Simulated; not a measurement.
**CaO: geometry relaxation (part 3 of 3)**

The same run, continued: CaO (slab, 24 atoms in the cell); DFT PBE, scalar-relativistic, plane waves, PAW, no spin polarisation; cutoff 420 eV, 2×2×1 k-mesh, Gaussian smearing of 0.05 eV. The structure derives from an entry of the Crystallography Open Database. The input holds or restrains some coordinates. It belongs to a series of runs on one base structure; here: clean slab, lower planes held.

Geometry of the input (Å; fractional positions):
```
6.8320  0.0000  0.0000
0.0000  6.8320  0.0000
0.0000  0.0000  20.8309
Ca 0.2500  0.2500  0.3840
Ca 0.2500  0.7500  0.3840
Ca 0.7500  0.2500  0.3840
Ca 0.7500  0.7500  0.3840
O  0.5000  0.5000  0.3840
O  0.5000  0.0000  0.3840
O  0.0000  0.5000  0.3840
O  0.0000  0.0000  0.3840
Ca 0.5000  0.5000  0.5000
Ca 0.5000  0.0000  0.5000
Ca 0.0000  0.5000  0.5000
Ca 0.0000  0.0000  0.5000
O  0.7500  0.7500  0.5000
O  0.7500  0.2500  0.5000
O  0.2500  0.7500  0.5000
O  0.2500  0.2500  0.5000
Ca 0.7500  0.7500  0.6160
Ca 0.7500  0.2500  0.6160
Ca 0.2500  0.7500  0.6160
Ca 0.2500  0.2500  0.6160
O  0.0000  0.0000  0.6160
O  0.0000  0.5000  0.6160
O  0.5000  0.0000  0.6160
O  0.5000  0.5000  0.6160
```

### Output, continued
```
  k-point 2: bands = ["-38.1772", "-38.1772", "-38.1772", "-38.1772", "-38.1394", "-38.1394", "-38.1394", "-38.1394", "-37.5692", "-37.5692", "-37.5692", "-37.5692", "-19.5570", "-19.5570", "-19.5570", "-19.5570", "-19.4462", "-19.4462", "-19.4462", "-19.4462", "-19.3523", "-19.3523", "-19.3523", "-19.3523", "-19.3235", "-19.3235", "-19.3235", "-19.3235", "-19.2190", "-19.2190", "-19.2190", "-19.2190", "-19.1757", "-19.1757", "-19.1757", "-19.1757", "-18.7867", "-18.7867", "-18.7867", "-18.7867", "-18.6918", "-18.6918", "-18.6918", "-18.6918", "-18.6641", "-18.6641", "-18.6641", "-18.6641", "-14.9972", "-14.9972", "-14.9972", "-14.9972", "-14.7529", "-14.7529", "-14.7529", "-14.7529", "-14.5500", "-14.5500", "-14.5500", "-14.5500", "-1.8845", "-1.8845", "-1.8845", "-1.8845", "-1.7884", "-1.7884", "-1.7884", "-1.7884", "-1.3181", "-1.3181", "-1.3181", "-1.3181", "-1.1079", "-1.1079", "-1.1079", "-1.1079", "-1.0778", "-1.0778", "-1.0778", "-1.0778", "-0.8599", "-0.8599", "-0.8599", "-0.8599", "-0.6534", "-0.6534", "-0.6534", "-0.6534", "-0.4759", "-0.4759", "-0.4759", "-0.4759", "-0.3955", "-0.3955", "-0.3955", "-0.3955", "4.3167", "4.3167", "4.3167", "4.3167", "4.5118", "4.5118", "4.5118", "4.5118", "5.0829", "5.0829", "5.0829", "5.0829", "5.8324", "5.8324", "5.8324", "5.8324", "6.1339", "6.1339", "6.1339", "6.1339", "6.3918", "6.3918", "6.3918", "6.3918"]
--- Relaxed structure (5 steps of the walk, 5 accepted, 0 SCFs on fresh bases) ---
  F+E_penalty+E_count = -28648.87772715 eV   max|allowed force component| = 2.235e-3 eV/Å
  atoms:
    - { symbol: Ca, position: [0.25000000000000006, 0.25000000000000006, 0.3840445041] }
    - { symbol: Ca, position: [0.25000000000000006, 0.7500000000000001, 0.3840445041] }
    - { symbol: Ca, position: [0.7500000000000001, 0.25000000000000006, 0.3840445041] }
    - { symbol: Ca, position: [0.7500000000000001, 0.7500000000000001, 0.3840445041] }
    - { symbol: O, position: [0.5000000000000001, 0.5000000000000001, 0.3840445041] }
    - { symbol: O, position: [0.5000000000000001, 0.0, 0.3840445041] }
    - { symbol: O, position: [0.0, 0.5000000000000001, 0.3840445041] }
    - { symbol: O, position: [0.0, 0.0, 0.3840445041] }
    - { symbol: Ca, position: [0.5000000000000001, 0.5000000000000001, 0.49794790585242976] }
    - { symbol: Ca, position: [0.5000000000000001, 6.772217104051607e-36, 0.49794790585242976] }
    - { symbol: Ca, position: [5.332432735995108e-35, 0.5000000000000001, 0.49794790585242976] }
    - { symbol: Ca, position: [4.1288844981180494e-35, 3.2346971940083897e-37, 0.49794790585242976] }
    - { symbol: O, position: [0.7500000000000001, 0.7500000000000001, 0.49807390255066314] }
    - { symbol: O, position: [0.7500000000000001, 0.25000000000000006, 0.49807390255066314] }
    - { symbol: O, position: [0.25000000000000006, 0.7500000000000001, 0.49807390255066314] }
    - { symbol: O, position: [0.25000000000000006, 0.25000000000000006, 0.49807390255066314] }
    - { symbol: Ca, position: [0.7500000000000001, 0.7500000000000001, 0.6121748146094498] }
    - { symbol: Ca, position: [0.7500000000000001, 0.25000000000000006, 0.6121748146094498] }
    - { symbol: Ca, position: [0.25000000000000006, 0.7500000000000001, 0.6121748146094498] }
    - { symbol: Ca, position: [0.25000000000000006, 0.25000000000000006, 0.6121748146094498] }
    - { symbol: O, position: [1.92705364749436e-36, 1.607713328766723e-35, 0.6115238239914303] }
    - { symbol: O, position: [6.221630347624647e-36, 0.5000000000000001, 0.6115238239914303] }
    - { symbol: O, position: [0.5000000000000001, 4.074341997559504e-36, 0.6115238239914303] }
    - { symbol: O, position: [0.5000000000000001, 0.5000000000000001, 0.6115238239914303] }
```

### Trajectory as extended XYZ (Å, eV, eV/Å), 5 frames, from step=1 to step=5
```
24
Lattice="6.8320 0.0000 0.0000 0.0000 6.8320 0.0000 0.0000 0.0000 20.8309" Properties=species:S:1:pos:R:3:forces:R:3 step=1 energy=-28648.83300
Ca    1.7080    1.7080    8.0000    0.0000   0.0000   0.0522
Ca    1.7080    5.1240    8.0000    0.0000   0.0000   0.0522
Ca    5.1240    1.7080    8.0000    0.0000   0.0000   0.0522
Ca    5.1240    5.1240    8.0000    0.0000   0.0000   0.0522
O     3.4160    3.4160    8.0000    0.0000   0.0000   0.1887
O     3.4160    0.0000    8.0000    0.0000   0.0000   0.1887
O     0.0000    3.4160    8.0000    0.0000   0.0000   0.1887
O     0.0000    0.0000    8.0000    0.0000   0.0000   0.1887
Ca    3.4160    3.4160   10.4155    0.0000   0.0000   0.0000
Ca    3.4160    0.0000   10.4155    0.0000   0.0000   0.0000
Ca    0.0000    3.4160   10.4155    0.0000   0.0000   0.0000
Ca    0.0000    0.0000   10.4155    0.0000   0.0000   0.0000
O     5.1240    5.1240   10.4155    0.0000   0.0000   0.0000
O     5.1240    1.7080   10.4155    0.0000   0.0000   0.0000
O     1.7080    5.1240   10.4155    0.0000   0.0000   0.0000
O     1.7080    1.7080   10.4155    0.0000   0.0000   0.0000
Ca    5.1240    5.1240   12.8309    0.0000   0.0000  -0.0522
Ca    5.1240    1.7080   12.8309    0.0000   0.0000  -0.0522
Ca    1.7080    5.1240   12.8309    0.0000   0.0000  -0.0522
Ca    1.7080    1.7080   12.8309    0.0000   0.0000  -0.0522
O     0.0000    0.0000   12.8309    0.0000   0.0000  -0.1887
O     0.0000    3.4160   12.8309    0.0000   0.0000  -0.1887
O     3.4160    0.0000   12.8309    0.0000   0.0000  -0.1887
O     3.4160    3.4160   12.8309    0.0000   0.0000  -0.1887
24
Lattice="6.8320 0.0000 0.0000 0.0000 6.8320 0.0000 0.0000 0.0000 20.8309" Properties=species:S:1:pos:R:3:forces:R:3 step=2 energy=-28648.87202
Ca    1.7080    1.7080    8.0000    0.0000   0.0000  -0.0490
Ca    1.7080    5.1240    8.0000    0.0000   0.0000  -0.0490
Ca    5.1240    1.7080    8.0000    0.0000   0.0000  -0.0490
Ca    5.1240    5.1240    8.0000    0.0000   0.0000  -0.0490
O     3.4160    3.4160    8.0000    0.0000   0.0000   0.0920
O     3.4160    0.0000    8.0000    0.0000   0.0000   0.0920
O     0.0000    3.4160    8.0000    0.0000   0.0000   0.0920
O     0.0000    0.0000    8.0000    0.0000   0.0000   0.0920
Ca    3.4160    3.4160   10.3766    0.0000   0.0000   0.0644
Ca    3.4160    0.0000   10.3766    0.0000   0.0000   0.0644
Ca    0.0000    3.4160   10.3766    0.0000   0.0000   0.0644
Ca    0.0000    0.0000   10.3766    0.0000   0.0000   0.0644
O     5.1240    5.1240   10.3866    0.0000   0.0000  -0.0380
O     5.1240    1.7080   10.3866    0.0000   0.0000  -0.0380
O     1.7080    5.1240   10.3866    0.0000   0.0000  -0.0380
O     1.7080    1.7080   10.3866    0.0000   0.0000  -0.0380
Ca    5.1240    5.1240   12.7764    0.0000   0.0000  -0.1344
Ca    5.1240    1.7080   12.7764    0.0000   0.0000  -0.1344
Ca    1.7080    5.1240   12.7764    0.0000   0.0000  -0.1344
Ca    1.7080    1.7080   12.7764    0.0000   0.0000  -0.1344
O     0.0000    0.0000   12.7478    0.0000   0.0000   0.0655
O     0.0000    3.4160   12.7478    0.0000   0.0000   0.0655
O     3.4160    0.0000   12.7478    0.0000   0.0000   0.0655
O     3.4160    3.4160   12.7478    0.0000   0.0000   0.0655
24
Lattice="6.8320 0.0000 0.0000 0.0000 6.8320 0.0000 0.0000 0.0000 20.8309" Properties=species:S:1:pos:R:3:forces:R:3 step=3 energy=-28648.87592
Ca    1.7080    1.7080    8.0000    0.0000   0.0000  -0.1063
Ca    1.7080    5.1240    8.0000    0.0000   0.0000  -0.1063
Ca    5.1240    1.7080    8.0000    0.0000   0.0000  -0.1063
Ca    5.1240    5.1240    8.0000    0.0000   0.0000  -0.1063
O     3.4160    3.4160    8.0000    0.0000   0.0000   0.0918
O     3.4160    0.0000    8.0000    0.0000   0.0000   0.0918
O     0.0000    3.4160    8.0000    0.0000   0.0000   0.0918
O     0.0000    0.0000    8.0000    0.0000   0.0000   0.0918
Ca    3.4160    3.4160   10.3728    0.0000   0.0000  -0.0593
Ca    3.4160    0.0000   10.3728    0.0000   0.0000  -0.0593
Ca    0.0000    3.4160   10.3728    0.0000   0.0000  -0.0593
Ca    0.0000    0.0000   10.3728    0.0000   0.0000  -0.0593
O     5.1240    5.1240   10.3697    0.0000   0.0000   0.0292
O     5.1240    1.7080   10.3697    0.0000   0.0000   0.0292
O     1.7080    5.1240   10.3697    0.0000   0.0000   0.0292
O     1.7080    1.7080   10.3697    0.0000   0.0000   0.0292
Ca    5.1240    5.1240   12.7400    0.0000   0.0000   0.0713
Ca    5.1240    1.7080   12.7400    0.0000   0.0000   0.0713
Ca    1.7080    5.1240   12.7400    0.0000   0.0000   0.0713
Ca    1.7080    1.7080   12.7400    0.0000   0.0000   0.0713
O     0.0000    0.0000   12.7339    0.0000   0.0000  -0.0264
O     0.0000    3.4160   12.7339    0.0000   0.0000  -0.0264
O     3.4160    0.0000   12.7339    0.0000   0.0000  -0.0264
O     3.4160    3.4160   12.7339    0.0000   0.0000  -0.0264
24
Lattice="6.8320 0.0000 0.0000 0.0000 6.8320 0.0000 0.0000 0.0000 20.8309" Properties=species:S:1:pos:R:3:forces:R:3 step=4 energy=-28648.87773
Ca    1.7080    1.7080    8.0000    0.0000   0.0000  -0.0871
Ca    1.7080    5.1240    8.0000    0.0000   0.0000  -0.0871
Ca    5.1240    1.7080    8.0000    0.0000   0.0000  -0.0871
Ca    5.1240    5.1240    8.0000    0.0000   0.0000  -0.0871
O     3.4160    3.4160    8.0000    0.0000   0.0000   0.0880
O     3.4160    0.0000    8.0000    0.0000   0.0000   0.0880
O     0.0000    3.4160    8.0000    0.0000   0.0000   0.0880
O     0.0000    0.0000    8.0000    0.0000   0.0000   0.0880
Ca    3.4160    3.4160   10.3727    0.0000   0.0000   0.0008
Ca    3.4160    0.0000   10.3727    0.0000   0.0000   0.0008
Ca    0.0000    3.4160   10.3727    0.0000   0.0000   0.0008
Ca    0.0000    0.0000   10.3727    0.0000   0.0000   0.0008
O     5.1240    5.1240   10.3753    0.0000   0.0000  -0.0026
O     5.1240    1.7080   10.3753    0.0000   0.0000  -0.0026
O     1.7080    5.1240   10.3753    0.0000   0.0000  -0.0026
O     1.7080    1.7080   10.3753    0.0000   0.0000  -0.0026
Ca    5.1240    5.1240   12.7522    0.0000   0.0000   0.0009
Ca    5.1240    1.7080   12.7522    0.0000   0.0000   0.0009
Ca    1.7080    5.1240   12.7522    0.0000   0.0000   0.0009
Ca    1.7080    1.7080   12.7522    0.0000   0.0000   0.0009
O     0.0000    0.0000   12.7386    0.0000   0.0000  -0.0005
O     0.0000    3.4160   12.7386    0.0000   0.0000  -0.0005
O     3.4160    0.0000   12.7386    0.0000   0.0000  -0.0005
O     3.4160    3.4160   12.7386    0.0000   0.0000  -0.0005
24
Lattice="6.8320 0.0000 0.0000 0.0000 6.8320 0.0000 0.0000 0.0000 20.8309" Properties=species:S:1:pos:R:3:forces:R:3 step=5 energy=-28648.87773
Ca    1.7080    1.7080    8.0000    0.0000   0.0000  -0.0872
Ca    1.7080    5.1240    8.0000    0.0000   0.0000  -0.0872
Ca    5.1240    1.7080    8.0000    0.0000   0.0000  -0.0872
Ca    5.1240    5.1240    8.0000    0.0000   0.0000  -0.0872
O     3.4160    3.4160    8.0000    0.0000   0.0000   0.0881
O     3.4160    0.0000    8.0000    0.0000   0.0000   0.0881
O     0.0000    3.4160    8.0000    0.0000   0.0000   0.0881
O     0.0000    0.0000    8.0000    0.0000   0.0000   0.0881
Ca    3.4160    3.4160   10.3727    0.0000   0.0000   0.0007
Ca    3.4160    0.0000   10.3727    0.0000   0.0000   0.0007
Ca    0.0000    3.4160   10.3727    0.0000   0.0000   0.0007
Ca    0.0000    0.0000   10.3727    0.0000   0.0000   0.0007
O     5.1240    5.1240   10.3753    0.0000   0.0000  -0.0022
O     5.1240    1.7080   10.3753    0.0000   0.0000  -0.0022
O     1.7080    5.1240   10.3753    0.0000   0.0000  -0.0022
O     1.7080    1.7080   10.3753    0.0000   0.0000  -0.0022
Ca    5.1240    5.1240   12.7522    0.0000   0.0000   0.0009
Ca    5.1240    1.7080   12.7522    0.0000   0.0000   0.0009
Ca    1.7080    5.1240   12.7522    0.0000   0.0000   0.0009
Ca    1.7080    1.7080   12.7522    0.0000   0.0000   0.0009
O     0.0000    0.0000   12.7386    0.0000   0.0000  -0.0003
O     0.0000    3.4160   12.7386    0.0000   0.0000  -0.0003
O     3.4160    0.0000   12.7386    0.0000   0.0000  -0.0003
O     3.4160    3.4160   12.7386    0.0000   0.0000  -0.0003
```

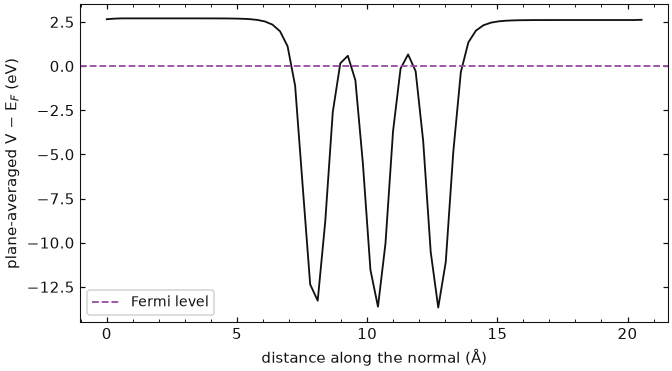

**Figure 1.** Plane average of the electrostatic potential energy of an electron across the cell, from the Fermi level. The vacuum level lies 2.61 eV above the Fermi level on the upper side and 2.70 eV on the lower.

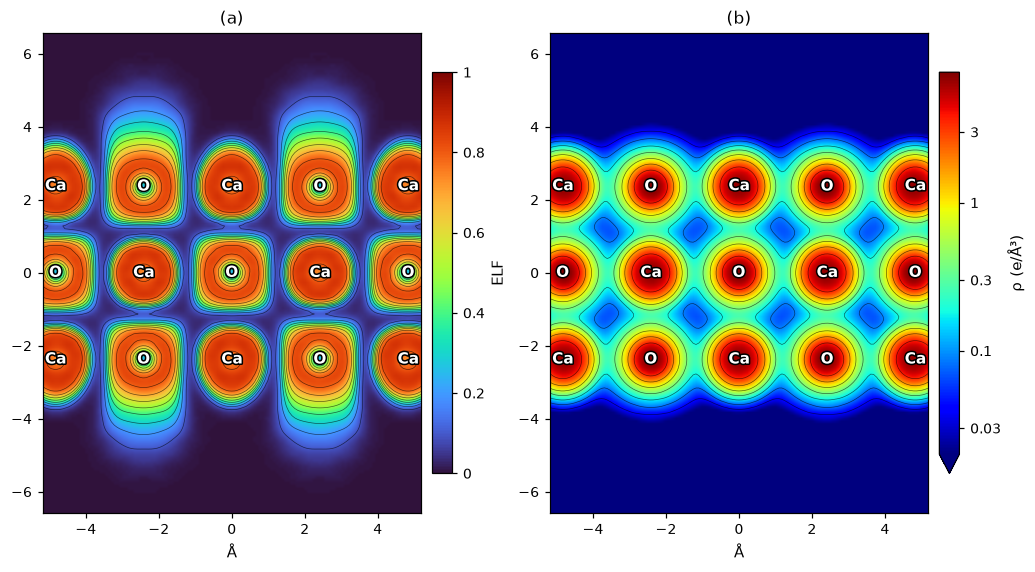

**Figure 2.** (a) electron localisation function; (b) valence electron density on the (11̄0) plane of the calculation cell, a cut from vacuum to vacuum. The section cuts through Ca and O sites. Ca–O (2.38 Å): ρ is about 0.27 e/Å³ halfway; the ELF is about 0.10 at the midpoint (two separate closed shells). Ca–O (2.42 Å): ρ is about 0.25 e/Å³ halfway; the ELF is about 0.10 at the midpoint (two separate closed shells). The density dies away to nearly zero in the vacuum. The strong features right at Ca lie inside the PAW spheres (semicore, d or f shells) and say nothing about bonding. In a PAW calculation such maps are meaningful between the atoms, not at the nuclei.

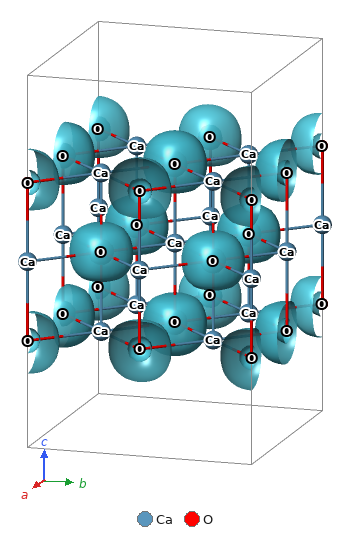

**Figure 3.** Isosurface of the ELF at 0.7 (cyan), seen slightly off an axis. Only the valence region is drawn (cores and ρ < 0.01 e/Å³ removed). Sticks mark near contacts.

### Key numbers

| quantity | value |
| --- | --- |
| outcome | converged under the restraints of the input |
| electrons treated | 192 |
| free energy | −28648.8777 eV |
| vacuum level above the Fermi level, top face | 2.61 eV |
| vacuum level above the Fermi level, bottom face | 2.70 eV |
| Fermi energy | 1.437 eV |
| gap on the k-point mesh | 2.84 eV |
| final volume | 972.29 Å³ |
| vacuum level above the Fermi level (upper face) | 2.61 eV |
| largest force (length of the vector) at the end, held atoms and coordinates included | 0.088 eV/Å |
| wall time | 21 s (CPU time 81 s) |
| peak memory | 1.9 GiB |

### Notes

The program warns: the exchange-correlation potential is rough where the density is thin.

Hardware used: 4 threads of Intel Xeon Platinum 8488C (Sapphire Rapids). The host was shared with other jobs. The program was a development build.
